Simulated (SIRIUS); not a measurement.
# HgPt (P4/mmm) in SIRIUS: tuning threads

Aim: find the choice of threads that runs HgPt fastest, at LDA. This setting moves, with any that are tied to it; all else stays.

All numbers are computed with SIRIUS 7.10.0; they aren't measurements. Logs are shortened: lines on timing, memory, paths and dates and some standing lists are left out, and cuts for length are marked. The log counts tension as positive stress, the text compression.

### Step 1. The crystal as given

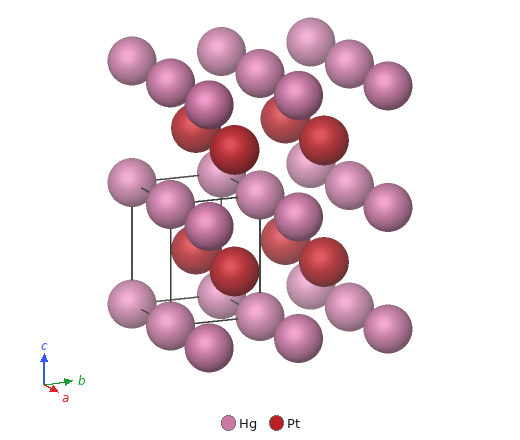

The structure, seen slightly off an axis (mercury pink, platinum red).

### Step 2. With threads 1

Contents of sirius.json:

```json
{
  "control": {
    "processing_unit": "cpu",
    "verbosity": 2,
    "num_bands_to_print": 28,
    "print_forces": true,
    "print_stress": true
  },
  "parameters": {
    "electronic_structure_method": "pseudopotential",
    "xc_functionals": ["XC_LDA_X", "XC_LDA_C_PW"],
    "gk_cutoff": 8.8,
    "pw_cutoff": 17.6,
    "ngridk": [6, 6, 5],
    "shiftk": [0, 0, 0],
    "smearing": "fermi_dirac",
    "smearing_width": 0.0018374661,
    "num_bands": 28,
    "num_mag_dims": 0,
    "num_dft_iter": 100,
    "energy_tol": 1e-08,
    "density_tol": 1e-06
  },
  "iterative_solver": {
    "type": "davidson",
    "min_tolerance": 1e-09,
    "tolerance_scale": [0.1, 0.25]
  },
  "mixer": {
    "type": "anderson",
    "beta": 0.7,
    "max_history": 8
  },
  "settings": {
    "tol_ne": 1e-10,
    "pseudo_grid_cutoff": 6.5
  },
  "unit_cell": {
    "lattice_vectors": [
      [5.614376316263, 0.0, 0.0],
      [0.0, 5.614376316263, 0.0],
      [0.0, 0.0, 7.228202426694]
    ],
    "atom_coordinate_units": "lattice",
    "atom_types": ["Hg", "Pt"],
    "atom_files": {
      "Pt": "Pt.json",
      "Hg": "Hg.json"
    },
    "atoms": {
      "Hg": [
        [0.0, 0.0, 0.0]
      ],
      "Pt": [
        [0.5, 0.5, 0.5]
      ]
    }
  }
}
```

Potentials or basis: PseudoDojo 0.4.1 LDA stringent (scalar relativistic).

The run is started by

```console
upf_to_json Pt.upf
upf_to_json Hg.upf
OMP_NUM_THREADS=1 sirius.scf --input=sirius.json --output=out.json --task=0
```

Run time: 82 s. Hardware: 1 thread of Arm Neoverse N1, host not shared; peak memory 0.35 GiB.

Results (log left out):

```
Free energy            : -8092.9745 eV
Pressure               : -2.5 GPa
Band gap on the k mesh : none (metal or under the smearing width)
```

### Step 3. With threads 2

sirius.json is that of step 2.

Potentials or basis: PseudoDojo 0.4.1 LDA stringent (scalar relativistic).

The run is started by

```console
upf_to_json Pt.upf
upf_to_json Hg.upf
OMP_NUM_THREADS=2 sirius.scf --input=sirius.json --output=out.json --task=0
```

It took 63 s on 2 threads of Arm Neoverse N1, host not shared; peak memory 0.38 GiB.

Results (log left out):

```
Free energy            : -8092.9745 eV
Pressure               : -2.5 GPa
Band gap on the k mesh : none (metal or under the smearing width)
```

### Step 4. With threads 4

sirius.json is that of step 3.

The run is started by

```console
upf_to_json Pt.upf
upf_to_json Hg.upf
OMP_NUM_THREADS=4 sirius.scf --input=sirius.json --output=out.json --task=0
```

Run time: 53 s. Hardware: 4 threads of Arm Neoverse N1, host not shared; peak memory 0.4 GiB.

The run converged. Its results:

```
Free energy            : -8092.9745 eV
Pressure               : -2.5 GPa
Band gap on the k mesh : none (metal or under the smearing width)
```

### Step 5. With threads 8

sirius.json is that of step 4.

The run is started by

```console
upf_to_json Pt.upf
upf_to_json Hg.upf
OMP_NUM_THREADS=8 sirius.scf --input=sirius.json --output=out.json --task=0
```

Run time: 48 s. Hardware: 8 threads of Arm Neoverse N1, host not shared; peak memory 0.41 GiB.

Results (log left out):

* Free energy: -8092.9745 eV
* Pressure: -2.5 GPa
* Band gap on the k mesh: none (metal or under the smearing width)

### Step 6. With threads 16

sirius.json is that of step 5.

Potentials or basis: PseudoDojo 0.4.1 LDA stringent (scalar relativistic).

The run is started by

```console
upf_to_json Pt.upf
upf_to_json Hg.upf
OMP_NUM_THREADS=16 sirius.scf --input=sirius.json --output=out.json --task=0
```

Wall time 45 s (16 threads of Arm Neoverse N1, host not shared); peak memory 0.41 GiB.

Results (log left out):

```
Free energy            : -8092.9745 eV
Pressure               : -2.5 GPa
Band gap on the k mesh : none (metal or under the smearing width)
```

### Step 7. With threads 32

sirius.json is that of step 6.

The run is started by

```console
upf_to_json Pt.upf
upf_to_json Hg.upf
OMP_NUM_THREADS=32 sirius.scf --input=sirius.json --output=out.json --task=0
```

Wall time 45 s (32 threads of Arm Neoverse N1, host not shared); peak memory 0.42 GiB.

It converged, with:

- Free energy: -8092.9745 eV
- Pressure: -2.5 GPa
- Band gap on the k mesh: none (metal or under the smearing width)

### Step 8. With threads 56

sirius.json is that of step 7.

Potentials or basis: PseudoDojo 0.4.1 LDA stringent (scalar relativistic).

The run is started by

```console
upf_to_json Pt.upf
upf_to_json Hg.upf
OMP_NUM_THREADS=56 sirius.scf --input=sirius.json --output=out.json --task=0
```

Log:

```text
[info] SIRIUS version : 7.10.0
[info] number of MPI ranks           : 1
[info] MPI grid                      : 1 1
[info] maximum number of OMP threads : 56
[fft] FFT context for density and potential
[fft] =====================================
[fft]   comm size                             : 1
[fft]   plane wave cutoff                     : 17.6
[fft]   grid size                             : 36 36 45   total : 58320
[fft]   grid limits                           : -17 18   -17 18   -22 22
[fft]   number of G-vectors within the cutoff : 10501
[fft]   local number of G-vectors             : 10501
[fft]   number of G-shells                    : 1590
[fft] FFT context for coarse grid
[fft] =====================================
[fft]   comm size                             : 1
[fft]   plane wave cutoff                     : 17.6
[fft]   grid size                             : 36 36 45   total : 58320
[fft]   grid limits                           : -17 18   -17 18   -22 22
[fft]   number of G-vectors within the cutoff : 10501
[fft]   local number of G-vectors             : 10501
[fft]   number of G-shells                    : 1590
[unit cell] lattice vectors
[unit cell]   a1 :       5.6143763163      0.0000000000      0.0000000000
[unit cell]   a2 :       0.0000000000      5.6143763163      0.0000000000
[unit cell]   a3 :       0.0000000000      0.0000000000      7.2282024267
[unit cell] reciprocal lattice vectors
[unit cell]   b1 :       1.1191243610      0.0000000000      0.0000000000
[unit cell]   b2 :       0.0000000000      1.1191243610      0.0000000000
[unit cell]   b3 :       0.0000000000      0.0000000000      0.8692597324
[unit cell] unit cell volume :       227.84176916 [a.u.^3]
[unit cell] 1/sqrt(omega)    :         0.06624961
[unit cell] MT volume        :         0.00000000 ( 0.00%)
[unit cell] IT volume        :       227.84176916 (100.00%)
[unit cell] number of atom types : 2
[unit cell] type id : 0 symbol : Hg mt_radius :  12.310000 num_atoms : 1
[unit cell] type id : 1 symbol : Pt mt_radius :  13.390000 num_atoms : 1
[unit cell] total number of atoms : 2
[unit cell] number of symmetry classes : 2
[unit cell] number of PAW atoms : 0
[unit cell] atom id  type id  class id             position                      vector_field
[unit cell] ------------------------------------------------------------------------------------------
[unit cell]      0        0        0      0.00000   0.00000   0.00000      0.00000   0.00000   0.00000
[unit cell]      1        1        1      0.50000   0.50000   0.50000      0.00000   0.00000   0.00000
[unit cell] atom id         position (Cartesian, a.u.)
[unit cell] ---------------------------------------------
[unit cell]      0       0.000000    0.000000    0.000000
[unit cell]      1       2.807188    2.807188    3.614101
[unit cell] class id : 0 atom id : 0
[unit cell] class id : 1 atom id : 1
[unit cell] minimum bond length:     5.368644
[unit cell] total number of pseudo wave-functions: 20
[sym] space group number   : 123
[sym] international symbol : P4/mmm
[sym] Hall symbol          : -P 4 2
[... 309 lines left out ...]
[find] hartree contribution           :      52.25009275
[find] xc contribution                :     -51.18439272
[find] ewald contribution             :    -215.38381922
[find] PAW contribution               :       0.00000000
[find] smearing (-TS)                 :      -0.00011267
[find] SCF correction                 :       0.00000103
[find] Total energy                   :    -297.41121386 (Ha),    -594.82242773 (Ry)
[find] Free energy (E-TS)             :    -297.41132653 (Ha),    -594.82265307 (Ry)
[find] band gap (eV)                  :       0.00000000
[find] Efermi                         :       0.78408575
[find] iteration : 10, RMS : 4.840884010145e-08, energy difference : -9.981704351958e-11
[find] Hartree energy of density residual : 8.284906334040e-13
[find] bands are converged : true
[find] iterative solver converged : true
[find] converged after 11 SCF iterations!
[find] Charges and magnetic moments
[find] --------------------------------------------------------------------------------
[find] total charge          : 38.000000
[find] Energy
[find] --------------------------------------------------------------------------------
[find] valence_eval_sum               :     -16.03058459
[find] <rho|V^{XC}>                   :     -37.43767439
[find] <rho|E^{XC}>                   :     -51.18439272
[find] <mag|B^{XC}>                   :       0.00000000
[find] <rho|V^{H}>                    :     104.50018551
[find] one-electron contribution      :     -83.09309570 (Ha),    -166.18619140 (Ry)
[find] hartree contribution           :      52.25009275
[find] xc contribution                :     -51.18439272
[find] ewald contribution             :    -215.38381922
[find] PAW contribution               :       0.00000000
[find] smearing (-TS)                 :      -0.00011267
[find] SCF correction                 :       0.00000103
[find] Total energy                   :    -297.41121386 (Ha),    -594.82242773 (Ry)
[find] Free energy (E-TS)             :    -297.41132653 (Ha),    -594.82265307 (Ry)
[find] band gap (eV)                  :       0.00000000
[find] Efermi                         :       0.78408575
[ground_state] === stress tensor components [kbar] ===
[ground_state] === stress_kin ===
[ground_state] -73224.993695    0.000000    0.000000
[ground_state]     0.000000-73224.993695    0.000000
[ground_state]     0.000000    0.000000-73328.836035
[ground_state] === stress_har ===
[ground_state] -22532.399938    0.000000   -0.000000
[ground_state]     0.000000-22532.399938   -0.000000
[ground_state]    -0.000000   -0.000000-22405.295984
[ground_state] === stress_ewald ===
[ground_state] 92716.397730    0.000000    0.000000
[ground_state]     0.00000092716.397730    0.000000
[ground_state]     0.000000    0.00000092690.479807
[ground_state] === stress_vloc ===
[ground_state] 13663.363930    0.000000   -0.000000
[ground_state]     0.00000013663.363930    0.000000
[ground_state]    -0.000000    0.00000013652.787128
[ground_state] === stress_xc ===
[ground_state] -17751.019276    0.000000    0.000000
[ground_state]     0.000000-17751.019276    0.000000
[ground_state]     0.000000    0.000000-17751.019276
[ground_state] === stress_core ===
[ground_state] 33275.695263    0.000000   -0.000000
[ground_state]     0.00000033275.695263   -0.000000
[ground_state]    -0.000000   -0.00000033274.252647
[ground_state] === stress_nonloc ===
[ground_state] -26117.901370    0.000000    0.000000
[ground_state]     0.000000-26117.901370    0.000000
[ground_state]     0.000000    0.000000-26115.436903
[ground_state] === stress_us_nl ===
[ground_state] -26117.901370    0.000000    0.000000
[ground_state]     0.000000-26117.901370    0.000000
[ground_state]     0.000000    0.000000-26115.436903
[ground_state] === stress_total ===
[ground_state]    29.142644    0.000000    0.000000
[ground_state]     0.000000   29.142644    0.000000
[ground_state]     0.000000    0.000000   16.931384
[ground_state] ==== total Forces in Ha/bohr =====
[ground_state] atom:    0, force:       0.0000000      0.0000000      0.0000000
[ground_state] atom:    1, force:       0.0000000      0.0000000      0.0000000
[ground_state] ==== ultrasoft contribution from Qij =====
[ground_state] atom:    0, force:       0.0000000      0.0000000      0.0000000
[ground_state] atom:    1, force:       0.0000000      0.0000000      0.0000000
[ground_state] ==== non-local contribution from Beta-projector =====
[ground_state] atom:    0, force:       0.0000000      0.0000000      0.0000000
[ground_state] atom:    1, force:       0.0000000      0.0000000      0.0000000
[ground_state] ==== contribution from local potential =====
[ground_state] atom:    0, force:       0.0000000      0.0000000      0.0000000
[ground_state] atom:    1, force:       0.0000000      0.0000000      0.0000000
[ground_state] ==== contribution from core density =====
[ground_state] atom:    0, force:       0.0000000      0.0000000      0.0000000
[ground_state] atom:    1, force:       0.0000000      0.0000000      0.0000000
[ground_state] ==== Ewald forces from ions =====
[ground_state] atom:    0, force:       0.0000000      0.0000000      0.0000000
[ground_state] atom:    1, force:       0.0000000      0.0000000      0.0000000
[~DFT_ground_state] local op. applied: 20755
[~DFT_ground_state] evp. work count: 2953.94
[~DFT_ground_state] number of iterative solver steps: 999
```

Run time: 50 s. Hardware: 56 threads of Arm Neoverse N1, host not shared; peak memory 0.48 GiB.

What came out:

| Item | Value |
| --- | --- |
| Free energy | -8092.9745 eV |
| Pressure | -2.5 GPa |
| Band gap on the k mesh | none (metal or under the smearing width) |

### Step 9. Summary

```tsv
threads	energy less the last converged row (meV/atom)	SCF cycles	wall time (s)	peak memory (GiB)
1	0.00	11	82	0.35
2	0.00	11	63	0.38
4	0.00	11	53	0.4
8	0.00	11	48	0.41
16	0.00	11	45	0.41
32	0.00	11	45	0.42
56	0.00	11	50	0.48
```

Fastest here: 32 (45 s), level within noise with 4, 8, 16, 56; slowest of those that converged: 1 (82 s). These are single runs, one after another on one machine, so differences under about a fifth mean little.
